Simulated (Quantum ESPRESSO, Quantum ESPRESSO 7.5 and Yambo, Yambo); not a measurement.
# A GW chain in Yambo: Sb (buckled honeycomb monolayer)

Aim: the G0W0 gap of Sb (buckled honeycomb monolayer) on PBE with spin-orbit coupling, step by step.

Method: PBE and many-body steps on it, plane waves, in Quantum ESPRESSO 7.5 and Yambo 5.3.0.

**Experimental background.**

- Gap 2.21 eV: optical gap from PL emission peak; photoluminescence, 355 nm excitation; monolayer (antimonene on antimony oxide after hydrogen reduction) (“Ultrathin high-κ antimony oxide single crystals”, 2020, pmc:7237679).

## Step 1: Starting point

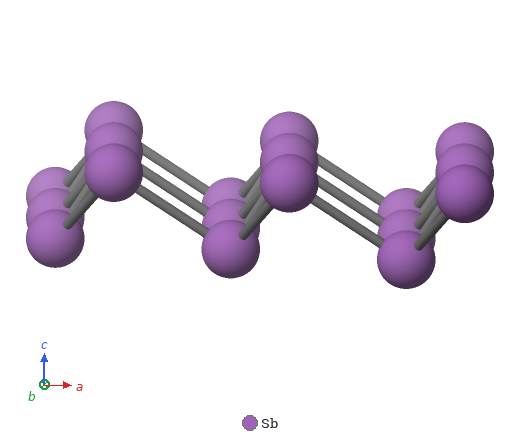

Start, viewed nearly edge on; antimony purple. 3×3×1 cells are drawn.

The cell holds 2 atoms: 2 Sb. Cell: a = 4.027 Å, b = 4.027 Å, c = 14.000 Å, α = 90.0°, β = 90.0°, γ = 120.0°. It derives from  ([{'formula': 'Sb', 'spacegroup': 166, 'source': 'prototype of the bulk crystal'}]). Vacuum lies along c.

The start is a generated structure, not a measured one. Spin-orbit coupling is left out unless a step names it.

## Step 2: Relaxation

This step: Quantum ESPRESSO 7.5; DFT, PBE, plane waves, norm-conserving pseudopotentials.

Gaps follow bond lengths, so the structure is brought to rest first.

File pw.in:

```
&control
  calculation = 'vc-relax'
  prefix = 'x'
  outdir = 'o'
  pseudo_dir = 'pseudo'
  forc_conv_thr = 4e-4
  nstep = 60
/
&system
  ibrav = 0
  nat = 2
  ntyp = 1
  ecutwfc = 92.0
  nbnd = 20
  force_symmorphic = .true.
  occupations = 'smearing'
  smearing = 'fd'
  degauss = 0.002
/
&electrons
  conv_thr = 1e-9
  electron_maxstep = 80
  mixing_beta = 0.5
/
&ions
/
&cell
  press_conv_thr = 0.3
  cell_dofree = '2Dxy'
/
ATOMIC_SPECIES
  Sb 121.76 Sb.upf
CELL_PARAMETERS angstrom
  4.0273721000 -0.0000000000 0.0000000000
  -2.0136860500 3.4878065491 0.0000000000
  0.0000000000 0.0000000000 14.0000000000
ATOMIC_POSITIONS crystal
  Sb 0.3333333333 0.6666666667 0.4454420036
  Sb 0.6666666667 0.3333333333 0.5545579964
K_POINTS automatic
  6 6 1 0 0 0
```

Started as:

```sh
$ OMP_NUM_THREADS=1 mpirun -n 8 pw.x -nk 8 -in pw.in > pw.out
```

Output:

```text
Program PWSCF v.7.5 starts

     This program is part of the open-source Quantum ESPRESSO suite
     for quantum simulation of materials; please cite
         "P. Giannozzi et al., J. Phys.:Condens. Matter 21 395502 (2009);
         "P. Giannozzi et al., J. Phys.:Condens. Matter 29 465901 (2017);
         "P. Giannozzi et al., J. Chem. Phys. 152 154105 (2020);
     in publications or presentations arising from this work. More details at
     Message from routine setup:
     using ibrav=0 with symmetry is DISCOURAGED, use correct ibrav instead

     Message from routine divide_et_impera:
     suboptimal parallelization: some nodes have no k-points

     G-vector sticks info

     bravais-lattice index     =            0
     lattice parameter (alat)  =       7.6106  a.u.
     unit-cell volume          =    1327.0851 (a.u.)^3
     number of atoms/cell      =            2
     number of atomic types    =            1
     number of electrons       =        30.00
     number of Kohn-Sham states=           20
     kinetic-energy cutoff     =      92.0000  Ry
     charge density cutoff     =     368.0000  Ry
     scf convergence threshold =      1.0E-09
     mixing beta               =       0.5000
     number of iterations used =            8  plain     mixing
     energy convergence thresh.=      1.0E-04
     force convergence thresh. =      4.0E-04
     press convergence thresh. =      3.0E-01
     Exchange-correlation= PBE
                           (   1   4   3   4   0   0   0)
     nstep                     =           60

     celldm(1)=   7.610630  celldm(2)=   0.000000  celldm(3)=   0.000000
     celldm(4)=   0.000000  celldm(5)=   0.000000  celldm(6)=   0.000000

     crystal axes: (cart. coord. in units of alat)
               a(1) = (   1.000000  -0.000000   0.000000 )
               a(2) = (  -0.500000   0.866025   0.000000 )
               a(3) = (   0.000000   0.000000   3.476212 )

     reciprocal axes: (cart. coord. in units 2 pi/alat)
               b(1) = (  1.000000  0.577350 -0.000000 )
               b(2) = (  0.000000  1.154701 -0.000000 )
               b(3) = ( -0.000000 -0.000000  0.287669 )
     Pseudo is Norm-conserving + core correction, Zval = 15.0
     Generated using ONCVPSP code by D. R. Hamann
     Using radial grid of 1434 points,  6 beta functions with:
     Sb               15.00   121.76000     Sb( 1.00)

     12 Sym. Ops., with inversion, found

   Cartesian axes

     site n.     atom                  positions (alat units)
         1        Sb     tau(   1) = (  -0.0000000   0.5773503   1.5484509  )
         2        Sb     tau(   2) = (   0.5000000   0.2886751   1.9277613  )

     number of k points=     7  Fermi-Dirac smearing, width (Ry)=  0.0020
                       cart. coord. in units 2pi/alat
[...]
12 Sym. Ops., with inversion, found

   Cartesian axes

     site n.     atom                  positions (alat units)
         1        Sb     tau(   1) = (  -0.0000000   0.5929483   1.5356830  )
         2        Sb     tau(   2) = (   0.5135083   0.2964742   1.9405292  )

     number of k points=     7  Fermi-Dirac smearing, width (Ry)=  0.0020
                       cart. coord. in units 2pi/alat
[...]
k(    6) = (   0.1622823   0.4684688   0.0000000), wk =   0.6666667
        k(    7) = (   0.3245647   0.5621625   0.0000000), wk =   0.1111111

     Dense  grid:   166763 G-vectors     FFT dimensions: (  48,  48, 162)

     Initial potential from superposition of free atoms

     starting charge      29.9989, renormalised to      30.0000
     Starting wfcs are   18 randomized atomic wfcs +    2 random wfcs

     per-process dynamical memory:   105.3 Mb

     Self-consistent Calculation

[...]
total energy              =    -363.80521766 Ry
[...]
iteration #  9     ecut=    92.00 Ry     beta= 0.50

     total energy              =    -363.80521766 Ry
     estimated scf accuracy    <          2.1E-11 Ry

     iteration # 10     ecut=    92.00 Ry     beta= 0.50

     End of self-consistent calculation

          k = 0.0000 0.0000 0.0000 ( 20787 PWs)   bands (ev):

[...]
k =-0.0000 0.1874 0.0000 ( 20831 PWs)   bands (ev):

[...]
2.6621   2.6650   4.1474   4.3129

          k =-0.0000 0.3748 0.0000 ( 20831 PWs)   bands (ev):

   -29.1497 -29.1089 -29.0766 -29.0552 -29.0260 -29.0035 -28.9859 -28.9661
   -28.9452 -28.9027 -10.6988  -7.4689  -3.5295  -1.8551  -1.3778   0.7230
     2.5039   2.9703   4.8185   4.9977

          k = 0.0000-0.5622 0.0000 ( 20832 PWs)   bands (ev):

     [... further k-points ...]

     the Fermi energy is     0.0051 ev

!    total energy              =    -363.80521766 Ry
     estimated scf accuracy    <          1.3E-12 Ry
     smearing contrib. (-TS)   =      -0.00000000 Ry
     internal energy E=F+TS    =    -363.80521766 Ry

     The total energy is F=E-TS. E is the sum of the following terms:
     one-electron contribution =    -703.70485987 Ry
     hartree contribution      =     356.36850790 Ry
     xc contribution           =     -90.87225213 Ry
     ewald contribution        =      74.40338645 Ry

     convergence has been achieved in  10 iterations

     Forces acting on atoms (cartesian axes, Ry/au):

     atom    1 type  1   force =     0.00000000    0.00000000   -0.00000357
     atom    2 type  1   force =     0.00000000    0.00000000    0.00000357

     Total force =     0.000005     Total SCF correction =     0.000003
     SCF correction compared to forces is large: reduce conv_thr to get better values

     Computing stress (Cartesian axis) and pressure

          total   stress  (Ry/bohr**3)                   (kbar)     P=       -0.02
[...]
-0.00000000  -0.00000017  -0.00000000           -0.00       -0.02       -0.00
  -0.00000000  -0.00000000  -0.00000002           -0.00       -0.00       -0.00

     XML data file, charge density, pseudopotentials, collected wavefunctions

=------------------------------------------------------------------------------=
   JOB DONE.
=------------------------------------------------------------------------------=
```

It took 2.1 min on 8 MPI ranks of Arm Neoverse V1, shared host; peak memory 1.4 GiB.

The steps of the relaxation:

```
step  energy less that of the first step (eV)  largest force (eV/Å)  volume (Å³)
   1                                   0.0000                1.4286       196.65
   2                                  -0.0755                0.7653       197.85
   3                                  -0.1118                0.0750       199.52
   4                                  -0.1144                0.0660       200.26
   5                                  -0.1164                0.1327       201.17
   6                                  -0.1185                0.1586       202.18
   7                                  -0.1215                0.1573       203.70
   8                                  -0.1247                0.1114       205.99
   9                                  -0.1257                0.0397       207.55
  10                                  -0.1258                0.0140       207.56
  11                                  -0.1258                0.0002       207.42
  12                                  -0.1258                0.0001       207.42
```

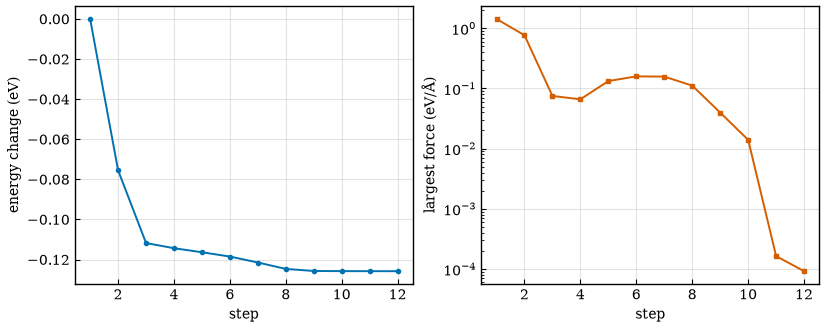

Energy and largest force along the relaxation.

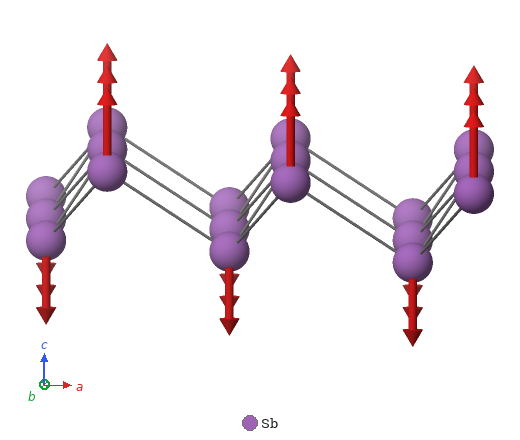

Displacements in the relaxation, exaggerated, measured against the changing cell; the longest in the cell stands for 0.05 Å. 3×3×1 cells are drawn.

```csv
cell as run,before,after,change
a (Å),4.027,4.136,+2.7 %
b (Å),4.027,4.136,+2.7 %
```

The atoms that moved most (Å, along periodic axes as changes of fractional coordinates times the final cell, across vacuum about the mean position):

```csv
atom,dx,dy,dz,length
Sb1,0.000,0.000,-0.051,0.051
Sb2,0.000,0.000,0.051,0.051
```

Final coordinates:

```cif
data_structure
_symmetry_space_group_name_H-M 'P 1'
_symmetry_Int_Tables_number 1
_cell_length_a 4.1362
_cell_length_b 4.1362
_cell_length_c 14.0000
_cell_angle_alpha 90.000
_cell_angle_beta 90.000
_cell_angle_gamma 120.000
_cell_volume 207.42
loop_
_atom_site_label
_atom_site_type_symbol
_atom_site_fract_x
_atom_site_fract_y
_atom_site_fract_z
_atom_site_occupancy
Sb1 Sb 0.33333 0.66667 0.44177 1
Sb2 Sb 0.66667 0.33333 0.55823 1
```

## Step 3: Ground state

The ground-state density comes first.

This step: DFT, PBE with spin-orbit coupling, plane waves, norm-conserving pseudopotentials.

File pw.in:

```
&control
  calculation = 'scf'
  prefix = 'x'
  outdir = 'o'
  pseudo_dir = 'pseudo'
  tprnfor = .true.
  tstress = .true.
/
&system
  ibrav = 0
  nat = 2
  ntyp = 1
  ecutwfc = 88.0
  nbnd = 56
  force_symmorphic = .true.
  noncolin = .true.
  lspinorb = .true.
/
&electrons
  conv_thr = 1e-10
  electron_maxstep = 80
  mixing_beta = 0.5
/
ATOMIC_SPECIES
  Sb 121.76 Sb.upf
CELL_PARAMETERS angstrom
  4.1361780447 -0.0000000002 0.0000000000
  -2.0680890222 3.5820352614 0.0000000000
  0.0000000000 0.0000000000 14.0000000000
ATOMIC_POSITIONS crystal
  Sb 0.3333333333 0.6666666667 0.4417690703
  Sb 0.6666666667 0.3333333333 0.5582309297
K_POINTS automatic
  9 9 1 0 0 0
```

Output:

```text
[banner, memory and clock lines left out]
Program PWSCF v.7.5 starts

     Message from routine setup:
     using ibrav=0 with symmetry is DISCOURAGED, use correct ibrav instead

     G-vector sticks info

     bravais-lattice index     =            0
     lattice parameter (alat)  =       7.8162  a.u.
     unit-cell volume          =    1399.7605 (a.u.)^3
     number of atoms/cell      =            2
     number of atomic types    =            1
     number of electrons       =        46.00
     number of Kohn-Sham states=           56
     kinetic-energy cutoff     =      88.0000  Ry
     charge density cutoff     =     352.0000  Ry
     scf convergence threshold =      1.0E-10
     mixing beta               =       0.5000
     number of iterations used =            8  plain     mixing
     Exchange-correlation= PBE
                           (   1   4   3   4   0   0   0)
     Non magnetic calculation with spin-orbit

     celldm(1)=   7.816244  celldm(2)=   0.000000  celldm(3)=   0.000000
     celldm(4)=   0.000000  celldm(5)=   0.000000  celldm(6)=   0.000000

     crystal axes: (cart. coord. in units of alat)
               a(1) = (   1.000000  -0.000000   0.000000 )
               a(2) = (  -0.500000   0.866025   0.000000 )
               a(3) = (   0.000000   0.000000   3.384767 )

     reciprocal axes: (cart. coord. in units 2 pi/alat)
               b(1) = (  1.000000  0.577350 -0.000000 )
               b(2) = (  0.000000  1.154701 -0.000000 )
               b(3) = ( -0.000000 -0.000000  0.295441 )
     Pseudo is Norm-conserving + core correction, Zval = 23.0
     Generated using ONCVPSP code by D. R. Hamann
     Using radial grid of 1468 points, 10 beta functions with:
     Sb               23.00   121.76000     Sb( 1.00)

     12 Sym. Ops., with inversion, found

   Cartesian axes

     site n.     atom                  positions (alat units)
         1        Sb     tau(   1) = (  -0.0000000   0.5773503   1.4952855  )
         2        Sb     tau(   2) = (   0.5000000   0.2886751   1.8894818  )

     number of k points=    12
                       cart. coord. in units 2pi/alat
        k(    1) = (   0.0000000   0.0000000   0.0000000), wk =   0.0123457
        k(    2) = (   0.0000000   0.1283001   0.0000000), wk =   0.0740741
        k(    3) = (   0.0000000   0.2566001   0.0000000), wk =   0.0740741
        k(    4) = (   0.0000000   0.3849002   0.0000000), wk =   0.0740741
        k(    5) = (   0.0000000   0.5132002   0.0000000), wk =   0.0740741
        k(    6) = (   0.1111111   0.1924501   0.0000000), wk =   0.0740741
        k(    7) = (   0.1111111   0.3207501   0.0000000), wk =   0.1481481
        k(    8) = (   0.1111111   0.4490502   0.0000000), wk =   0.1481481
        k(    9) = (   0.1111111   0.5773503   0.0000000), wk =   0.0740741
        k(   10) = (   0.2222222   0.3849002   0.0000000), wk =   0.0740741
        k(   11) = (   0.2222222   0.5132002   0.0000000), wk =   0.1481481
        k(   12) = (   0.3333333   0.5773503   0.0000000), wk =   0.0246914

     Dense  grid:   156151 G-vectors     FFT dimensions: (  48,  48, 160)

     Initial potential from superposition of free atoms

     starting charge      45.9988, renormalised to      46.0000
     Starting wfcs are   52 randomized atomic wfcs +    4 random wfcs

     per-process dynamical memory:   273.9 Mb

     Self-consistent Calculation

     iteration #  1     ecut=    88.00 Ry     beta= 0.50

     Threshold (ethr) on eigenvalues was too large:
     Diagonalizing with lowered threshold

     total energy              =   -1011.69985820 Ry
     estimated scf accuracy    <       0.01743356 Ry

     iteration #  2     ecut=    88.00 Ry     beta= 0.50

     total energy              =   -1011.70019017 Ry
     estimated scf accuracy    <       0.00307381 Ry

     iteration #  3     ecut=    88.00 Ry     beta= 0.50

     total energy              =   -1011.70035371 Ry
     estimated scf accuracy    <       0.00009287 Ry

     iteration #  4     ecut=    88.00 Ry     beta= 0.50

     total energy              =   -1011.70036046 Ry
     estimated scf accuracy    <       0.00001045 Ry

     iteration #  5     ecut=    88.00 Ry     beta= 0.50

     total energy              =   -1011.70036184 Ry
     estimated scf accuracy    <       0.00000036 Ry

     iteration #  6     ecut=    88.00 Ry     beta= 0.50

     total energy              =   -1011.70036191 Ry
     estimated scf accuracy    <       0.00000003 Ry

     iteration #  7     ecut=    88.00 Ry     beta= 0.50

     total energy              =   -1011.70036192 Ry
     estimated scf accuracy    <          2.0E-09 Ry

     iteration #  8     ecut=    88.00 Ry     beta= 0.50

     total energy              =   -1011.70036192 Ry
     estimated scf accuracy    <          1.3E-10 Ry

     iteration #  9     ecut=    88.00 Ry     beta= 0.50

     End of self-consistent calculation

          k = 0.0000 0.0000 0.0000 ( 19537 PWs)   bands (ev):

  -143.6892-143.6892-143.6885-143.6885-102.6426-102.6426-102.6398-102.6398
   -94.0734 -94.0734 -94.0688 -94.0688 -94.0423 -94.0423 -94.0379 -94.0379
   -29.2730 -29.2730 -29.2330 -29.2330 -29.2330 -29.2330 -29.1932 -29.1932
   -28.0533 -28.0533 -28.0409 -28.0409 -28.0315 -28.0315 -27.9275 -27.9275
   -27.9262 -27.9262 -27.9207 -27.9207 -11.3016 -11.3016  -6.3712  -6.3712
    -0.8836  -0.8836  -0.1974  -0.1974   0.1295   0.1295   1.3688   1.3688
     2.4441   2.4441   2.9060   2.9060   4.3132   4.3132   4.4175   4.4175

          k = 0.0000 0.1283 0.0000 ( 19530 PWs)   bands (ev):

  -143.6892-143.6892-143.6885-143.6885-102.6425-102.6425-102.6399-102.6399
   -94.0733 -94.0733 -94.0689 -94.0689 -94.0422 -94.0422 -94.0380 -94.0380
   -29.2718 -29.2718 -29.2390 -29.2390 -29.2261 -29.2261 -29.1934 -29.1934
   -28.0531 -28.0531 -28.0402 -28.0402 -28.0274 -28.0274 -27.9325 -27.9325
   -27.9287 -27.9287 -27.9188 -27.9188 -11.1723 -11.1723  -6.3747  -6.3747
[...]
k = 0.0000 0.2566 0.0000 ( 19540 PWs)   bands (ev):

  -143.6892-143.6892-143.6886-143.6886-102.6423-102.6423-102.6401-102.6401
[...]
-29.2691 -29.2691 -29.2435 -29.2435 -29.2189 -29.2189 -29.1940 -29.1940
   -28.0526 -28.0526 -28.0365 -28.0365 -28.0185 -28.0185 -27.9429 -27.9429
   -27.9351 -27.9351 -27.9169 -27.9169 -10.7928 -10.7928  -6.4935  -6.4935
    -2.4969  -2.4969  -1.0387  -1.0387  -0.4959  -0.4959   1.3543   1.3543
     3.2143   3.2143   3.4758   3.4758   4.7994   4.7994   4.9746   4.9746

          k = 0.0000 0.3849 0.0000 ( 19518 PWs)   bands (ev):

     [... further k-points ...]

     highest occupied, lowest unoccupied level (ev):     0.1295    1.1981

!    total energy              =   -1011.70036192 Ry
     estimated scf accuracy    <          7.2E-12 Ry

     The total energy is the sum of the following terms:
     one-electron contribution =   -2032.48139348 Ry
     hartree contribution      =     984.43146662 Ry
     xc contribution           =    -138.58106368 Ry
     ewald contribution        =     174.93062862 Ry

     convergence has been achieved in   9 iterations

     Forces acting on atoms (cartesian axes, Ry/au):

     atom    1 type  1   force =    -0.00000000   -0.00000000   -0.00055996
     atom    2 type  1   force =     0.00000000    0.00000000    0.00055996

     Total force =     0.000792     Total SCF correction =     0.000022

     Computing stress (Cartesian axis) and pressure

          total   stress  (Ry/bohr**3)                   (kbar)     P=       -6.33
  -0.00004382  -0.00000000   0.00000000           -6.45       -0.00        0.00
  -0.00000000  -0.00004382   0.00000000           -0.00       -6.45        0.00
   0.00000000   0.00000000  -0.00004148            0.00        0.00       -6.10

     XML data file, charge density, pseudopotentials, collected wavefunctions
```

Run time: 1.7 min. Hardware: 8 MPI ranks; peak memory 3.3 GiB; 13 min of CPU time.

This step gave:

```
total energy               : -13764.8847 eV
gap                        : 1.069 eV
k of the valence top       : 0, 0, 0
k of the conduction bottom : 0, 0.3333, 0
least direct gap           : 1.239 eV
pressure                   : -0.633 GPa
```

The gap is indirect, with the least direct gap 0.17 eV higher.

With these pseudopotential files and this cutoff the stress is not reliable, so the pressure is no result.

[end of part 1 of 3]

[Paths, hosts, dates, memory and timing lines, banners, echoed tables and standing remarks are left out of the program output.]

[Logs are printed without paths, hosts, clocks, repeated set-up lines and the standing remarks that a program may print on its own settings, such as how far it seeks lower states.]

[Runs of the session that timed out or met a known fault of the program may be left out.]

[Hosts, paths, dates, database ids (printed as entryN), source tags and the programs' standing remarks are cut or masked in the printed files.]
